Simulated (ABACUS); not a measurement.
**A series of single points on GaSb**

System: GaSb (F-43m, 2 atoms in the cell).
Method: Kohn-Sham DFT of a periodic cell, PBEsol, PseudoDojo NC SR 0.4.1 PBEsol standard, no spin polarisation (ABACUS 3.10.1).

The 7 runs differ only in the geometry, by an even scaling of the cell at fixed fractional positions. The structure derives from an entry of the Crystallography Open Database.

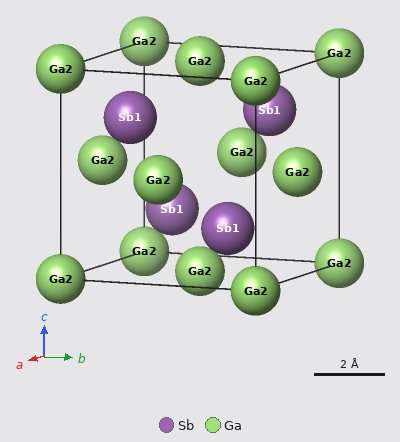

Figure 1. The structure of run 4 (spheres-only view of the cell 4 times as large as that of the calculation, set on its symmetry axes, seen slightly off an axis; atoms are numbered from 1 in the order of the input). An atom can appear more than once, as a periodic image.

## Input of run 4
```
INPUT_PARAMETERS
suffix              GaSb
calculation         scf
basis_type          pw
pseudo_dir          ./
symmetry            1
dft_functional      pbesol
ecutwfc             81
pseudo_rcut         7
nspin               1
nbands              18
ks_solver           dav
smearing_method     fd
smearing_sigma      0.00367493
scf_thr             1e-08
scf_nmax            100
mixing_type         broyden
mixing_beta         0.7
cal_force           1
cal_stress          1
kpar                4
```

## File STRU of run 4
```
ATOMIC_SPECIES
Sb 121.7600 Sb.upf
Ga 69.7230 Ga.upf

LATTICE_CONSTANT
1.8897261246

LATTICE_VECTORS
0.0000000000 3.0590000000 3.0590000000
3.0590000000 0.0000000000 3.0590000000
3.0590000000 3.0590000000 0.0000000000

ATOMIC_POSITIONS
Direct

Sb
0.0
1
0.7500000000 0.7500000000 0.7500000000 1 1 1

Ga
0.0
1
0.0000000000 0.0000000000 0.0000000000 1 1 1
```

## File KPT of run 4
```
K_POINTS
0
Gamma
8 8 8 0 0 0
```

Command:
```bash
OMP_NUM_THREADS=1 mpirun -np 4 abacus > log
```

Run 3 differs from it as follows:
```diff
-0.0000000000 3.0590000000 3.0590000000
-3.0590000000 0.0000000000 3.0590000000
-3.0590000000 3.0590000000 0.0000000000
+0.0000000000 3.0384691801 3.0384691801
+3.0384691801 0.0000000000 3.0384691801
+3.0384691801 3.0384691801 0.0000000000
```

## Results, with one run withheld

| run | volume per atom (Å³) | free energy per atom, from the lowest run given (meV) | pressure (GPa) | gap on the mesh (eV) |
| --- | --- | --- | --- | --- |
| 1 | 26.907 | 17.30 | 3.49 | 0.42 |
| 2 | 27.480 | 7.14 | 2.13 | 0.27 |
| 3 | 28.052 | ? | ? | ? |
| 4 | 28.625 | 0.00 | −0.13 | 0.00 |
| 5 | 29.197 | 2.03 | −1.09 | 0.00 |
| 6 | 29.770 | 7.33 | −1.96 | 0.00 |
| 7 | 30.342 | 15.54 | −2.73 | 0.00 |

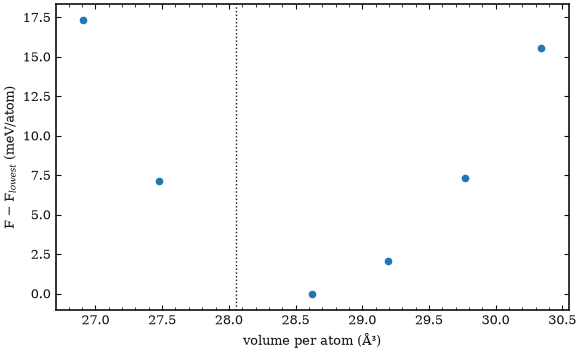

Figure 2. Free energy per atom of the runs given; the dotted line marks run 3.

Fit the runs given and predict run 3.

A cubic polynomial in V^(−2/3) (the Birch–Murnaghan form), fitted to the 6 runs given, misses them by at most 0.02 meV per atom. With x = V^(−2/3) − 0.10674 Å⁻², it reads F = 0.023235 − 444.44 x + 8.9257e+05 x² + 2.2109e+06 x³ (meV per atom). At run 3 it gives 1.55 meV per atom, and the run itself gives 1.56. The slope of the fit gives a pressure −dF/dV of 0.98 GPa there, and the run prints 0.92 GPa. The two needn't agree exactly: the fit is approximate, and the printed stress carries an error of its own. The fit has its minimum at 28.575 Å³ per atom, where V d²F/dV² gives 51 GPa: the bulk modulus at this level, since symmetry fixes the shape and the positions. The gap on the mesh lies between 0.00 eV (run 4) and 0.42 eV (run 1); run 3 has 0.12 eV. These are gaps of this functional on this mesh, which can miss the band edges; they aren't the measured gap.

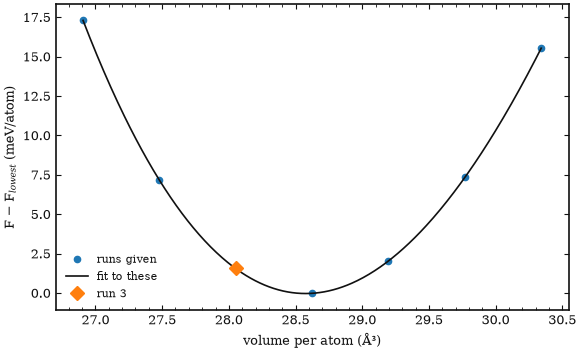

Figure 3. The fit and the withheld run.

## Some lines of the output (run 3)
```
[...]
                          Volume (Bohr^3) = 378.609
                             Volume (A^3) = 56.104
 E_Fermi        0.6177192279         8.4045012636
 E_Fermi        0.6224383339         8.4687079942
 E_Fermi        0.6271148730         8.5323355729
 E_Fermi        0.6284600262         8.5506373222
 E_Fermi        0.6286173999         8.5527785001
 E_Fermi        0.6287261008         8.5542574521
 E_KS(sigma->0) -334.2862185848      -4548.1973356273
 E_Fermi        0.6287461369         8.5545300574
 final etot is -4548.1975357 eV
 EFERMI = 8.5545300574 eV
 TOTAL-PRESSURE: 9.245951 KBAR
 !FINAL_ETOT_IS -4548.1975357447327042 eV
```

Cost: 7 timed runs behind this (PBEsol equation of state; inputs of 2 atoms) took 13 to 16 s of wall time each (median 15 s), on 4 MPI ranks of AMD EPYC 7R43 (Zen 3). The hosts were shared with other jobs, which can slow a run.
